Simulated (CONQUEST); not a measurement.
# AlAs: single-point calculation at one volume of an equation of state

System: AlAs (F-43m, 4 atoms in the cell).
Method: Kohn-Sham DFT of a periodic cell, PBEsol, PseudoDojo NC PBEsol, no spin polarisation (CONQUEST 1.3).

The structure derives from an entry of the Crystallography Open Database. It belongs to a series of runs on one base structure; here: volume scaled by 1.02.

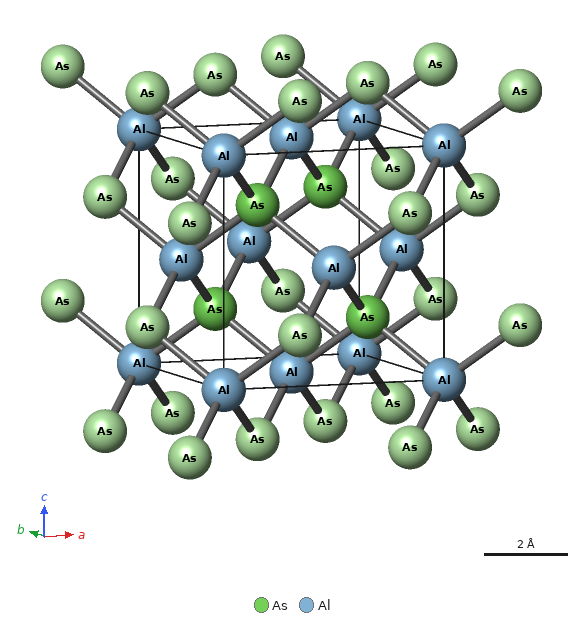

Figure 1. The input geometry (ball-and-stick view of the cell 2 times as large as that of the calculation, set on its symmetry axes, seen slightly off an axis; neighbours outside the cell are drawn fainter). Near neighbours in the crystal (not all of them lie inside the picture): As has 4 Al at 2.47 Å; Al has 4 As at 2.47 Å.

Summary:

| quantity | value |
| --- | --- |
| outcome | converged |
| space group (tolerance 0.01 Å) | F-43m (216) |
| electrons treated | 36 |
| free energy | −5892.4102 eV |
| Fermi energy | −4.806 eV |
| gap on the k-point mesh | 1.32 eV |
| pressure | −0.26 GPa |
| largest force (length of the vector) | under 0.001 eV/Å |
| hardware | 1 thread of Intel Xeon (Emerald Rapids), 16 GiB of memory available, shared host |
| wall time | 52 s |
| peak memory | 0.77 GiB |

The input:
```
IO.Title AlAs
IO.Coordinates coords.dat
IO.FractionalAtomicCoords T
IO.Iprint 2
IO.Iprint_init 1
General.NumberOfSpecies 2
General.PseudopotentialType hamann
AtomMove.TypeOfRun static
AtomMove.FullStress T
Grid.PointsAlongX 40
Grid.PointsAlongY 40
Grid.PointsAlongZ 60
DM.SolutionMethod diagon
Diag.MPMesh T
Diag.GammaCentred T
Diag.MPMeshX 7
Diag.MPMeshY 7
Diag.MPMeshZ 5
Diag.kT 0.00183747
minE.SCTolerance 1e-6
SC.MaxIters 100
IO.AtomChargeOutput T
%block ChemicalSpeciesLabel
1 74.920 As
2 26.980 Al
%endblock
```

Run as:
```bash
Conquest
```

Output:
```
Simulation cell dimensions:     7.6143 a0 x     7.6143 a0 x    10.7682 a0

      Atomic coordinates (a0)
         Atom         X         Y         Z  Species
            1    0.0000    3.8071    2.6921        1
            2    3.8071    0.0000    8.0762        1
            3    0.0000    0.0000    0.0000        2
            4    3.8071    3.8071    5.3841        2

         Monkhorst-Pack mesh:   7 x   7 x   5 gamma-centred
        This calculation includes non-local pseudopotentials,
         with a maximum core radius of      8.23709393

    Job title: AlAs
    Job to be run: static calculation

    Ground state search:
      Support functions represented with PAO basis
      1:1 PAO to SF mapping
      Non-spin-polarised electrons
      Solving for the K matrix using diagonalisation
      Using Fermi-Dirac smearing

    Integration grid size:     40 x   40 x   60

    Integration grid spacing:  0.190 a0 x 0.190 a0 x 0.179 a0

    Number of species:  2
    --------------------------------------------------------
    |   #  mass (au)  Charge (e)  SF Rad (a0)  NSF  Label  |
    --------------------------------------------------------
    |   1     74.920      15.000        7.234   18  As     |
    |   2     26.980       3.000        8.566   13  Al     |
    --------------------------------------------------------
          SCF tolerance:                 0.00000100
          SCF iterations:               100

    LibXC version:  6. 2. 2
    Using the GGA functional Perdew, Burke & Ernzerhof SOL
    Using the GGA functional Perdew, Burke & Ernzerhof SOL

           radial cut-off to be used is taken to be max PAO cut-off radius for this species:    6.879799

           greatest ang. mom. for making density from PAOs:  2

           radial cut-off to be used is taken to be max PAO cut-off radius for this species:    8.237094

           greatest ang. mom. for making density from PAOs:  2
    Minimum blocs/proc is     1500. Maximum blocs/proc is     1500
    set_atom_dens: In set_atomic_density, electrons :      36.000000000000
 matrix_size & matrix_size_padH =           62          62

    Screened ion int: energy:    -165.362352851950 Ha

    new_SC_potl: Starting.  Tolerance:  0.10000E-05

    PulayMixSC: Starting Pulay mixing, A_up =  0.500 A_dn =  0.500
    PulayMixSC: Spin non-polarised calculation.
          Harris-Foulkes Energy            :      -216.553993301113508 Ha
          (TS=0 as O(N) or entropic contribution is negligible)
          DFT Total Energy                 :      -216.535354219250081 Ha
          Total number of electrons        :        35.999999999999176
    PulayMixSC: Pulay iteration     1 residual:              0.23745E-02
          Harris-Foulkes Energy            :      -216.543212816030859 Ha
          (TS=0 as O(N) or entropic contribution is negligible)
          DFT Total Energy                 :      -216.541923916910065 Ha
          Total number of electrons        :        36.000028841355380
    PulayMixSC: Pulay iteration     2 residual:              0.98341E-03
          Harris-Foulkes Energy            :      -216.542123352591830 Ha
          GroundState Energy (E-(1/2)TS)   :      -216.542123357735932 Ha
          Free Energy (E-TS)               :      -216.542123362880034 Ha
          DFT Total Energy                 :      -216.542074526408300 Ha
          Total number of electrons        :        36.000049972154436
    PulayMixSC: Pulay iteration     3 residual:              0.24025E-03
          Harris-Foulkes Energy            :      -216.542081062353930 Ha
          GroundState Energy (E-(1/2)TS)   :      -216.542081068640044 Ha
          Free Energy (E-TS)               :      -216.542081074926159 Ha
          DFT Total Energy                 :      -216.542080371687717 Ha
          Total number of electrons        :        36.000057964791125
    PulayMixSC: Pulay iteration     4 residual:              0.40308E-04
          Harris-Foulkes Energy            :      -216.542080469807701 Ha
          GroundState Energy (E-(1/2)TS)   :      -216.542080475904470 Ha
          Free Energy (E-TS)               :      -216.542080482001211 Ha
          DFT Total Energy                 :      -216.542080459129096 Ha
          Total number of electrons        :        36.000059588236091
    PulayMixSC: Pulay iteration     5 residual:              0.12341E-05
          Harris-Foulkes Energy            :      -216.542080464192111 Ha
          GroundState Energy (E-(1/2)TS)   :      -216.542080470254234 Ha
          Free Energy (E-TS)               :      -216.542080476316357 Ha
          DFT Total Energy                 :      -216.542080462346547 Ha
          Total number of electrons        :        36.000059567062237
    PulayMixSC: Pulay iteration     6 residual:              0.45950E-06
    PulayMixSC: Reached SCF tolerance of  0.45950E-06 after      6 iterations
      | Number of electrons      =        36.000060
      |* band energy as 2Tr[K.H] =       -35.596430397483132 Ha
      |  screened ion-ion energy =      -165.362352851950192 Ha
      |  Ha correction           =        -0.514426164379187 Ha
      |  XC correction           =       -15.068880399069290 Ha
      | GS Energy as E-(1/2)TS   =      -216.542080470254234 Ha
      | Free Energy as E-TS      =      -216.542080476316357 Ha
      |* Harris-Foulkes energy   =      -216.542080464192111 Ha
      |* DFT total energy        =      -216.542080462346547 Ha
      |  estimated accuracy      =        -0.000000001845564 Ha

    force: Forces on atoms (Ha/a0)
    force:  Atom   X              Y              Z
    force:     1  -0.0000000000  -0.0000000000   0.0000000000
    force:     2  -0.0000000000  -0.0000000000   0.0000000000
    force:     3   0.0000000000  -0.0000000000   0.0000000000
    force:     4   0.0000000000   0.0000000000  -0.0000000000

    force: Maximum force :        0.00000000(Ha/a0) on atom         2 in z direction
    force: Force Residual:        0.00000000 Ha/a0
    force: Total stress:          0.21265883     0.00000000     0.00000000 GPa
                             0.00000000     0.21265883     0.00000000
                             0.00000000     0.00000000     0.35860153
    force: Average pressure:     -0.26130640 GPa

    force: Finished force
    get_E_and_F: Change in energy during last step of electronic optimisation:  0.56156E-08

    BIBLIOGRAPHY: Please consider citing the following references in the conquest.bib file

    CONQUEST:         Bowler2002pt, Miyazaki2004, Nakata2020
    Basis:            Bowler2019
    DM:               Bowler:2006xr
    Pseudopotentials: Hamann2013, Bowler2019
    XC references from LibXC:
```

File coords.dat:
```
    7.6142723080     0.0000000000     0.0000000000
    0.0000000000     7.6142723080     0.0000000000
    0.0000000000     0.0000000000    10.7682071656
4
  0.0000000000   0.5000000000   0.2500000000 1 T T T
  0.5000000000   0.0000000000   0.7500000000 1 T T T
  0.0000000000   0.0000000000   0.0000000000 2 T T T
  0.5000000000   0.5000000000   0.5000000000 2 T T T
```

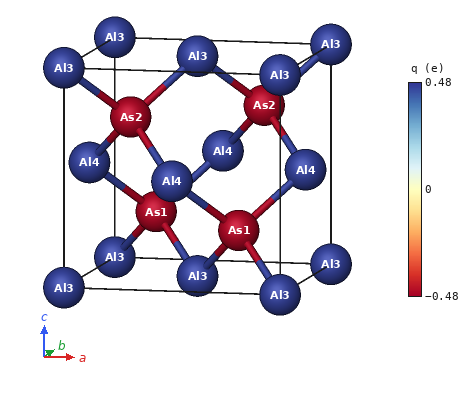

Figure 2. Mulliken charges, as the colour of each atom (ball-and-stick view of the cell 2 times as large as that of the calculation, set on its symmetry axes, seen slightly off an axis; atoms are numbered from 1 in the order of the input). By element: As −0.46 and Al +0.46 e.
